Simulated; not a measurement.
Consider this structure.

```
Sn O
1.0
     6.15159    0.00000    0.00000
     0.00000    3.80200    0.00000
    -2.74338    0.00000    8.96669
Sn O
6 6
Cartesian
  2.4658 1.9010 8.6103
  -1.3360 1.9010 5.6214
  1.0139 1.9010 2.6325
  1.6524 0.0000 5.5526
  4.0022 0.0000 2.5637
  -0.6974 0.0000 8.5415
  4.2704 0.0000 0.3564
  -0.4292 0.0000 6.3342
  1.9206 0.0000 3.3453
  -1.6042 1.9010 7.8287
  0.7457 1.9010 4.8398
  3.0955 1.9010 1.8509
```

> Describe what this structure looks like.

The formula is SnO. Space group: Pm (No. 6). Lattice: primitive monoclinic. One cell contains 6 Sn, 6 O, 12 atoms in all. Neighbours within bonding distance: Sn 3 to 4 (mean 3.8) and O 3 to 4 (mean 3.8). The bonds build a three-dimensional framework.

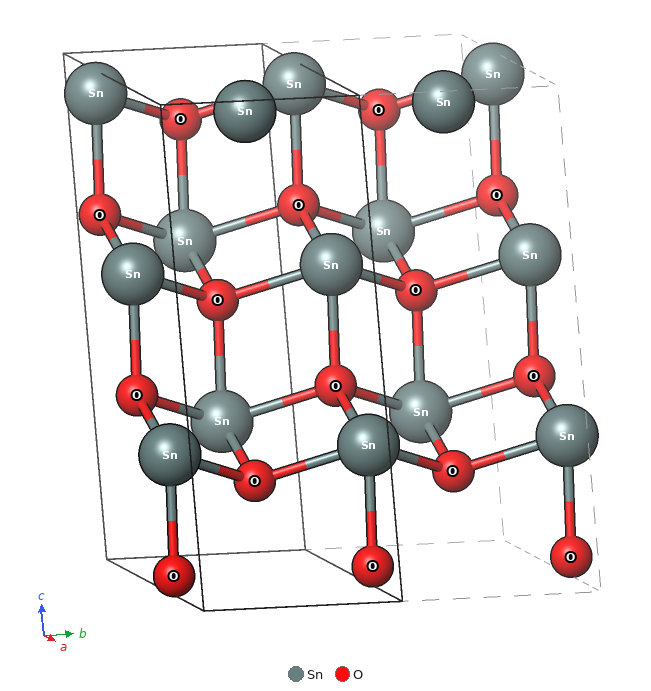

Ball-and-stick representation of a periodic structure, projected slightly off an axis. The conventional unit cell (solid box) is repeated to 1×2×1 cells.

It derives from a structure as deposited in the Crystallography Open Database. The cell was then strained or its atoms displaced on purpose. An electronic-structure calculation with the program was run on it.

At this level of theory the run's own cell isn't at rest (force components up to 1.1 eV/Å), so its distances can differ from those at equilibrium, the more so the softer the solid.

Time and hardware: the LDA single point behind this (12 atoms in its input) took 23 s of wall time on 2 threads of AMD EPYC 9R45 (Zen 5), with a peak memory of 0.99 GiB. The command was `dft run input.yaml --threads 2 --pin off --max-ram 5120MiB --backend cpu --events-out ev --progress --plain --runs-dir out`. The host was shared, so the time is rough. The program was a development build.
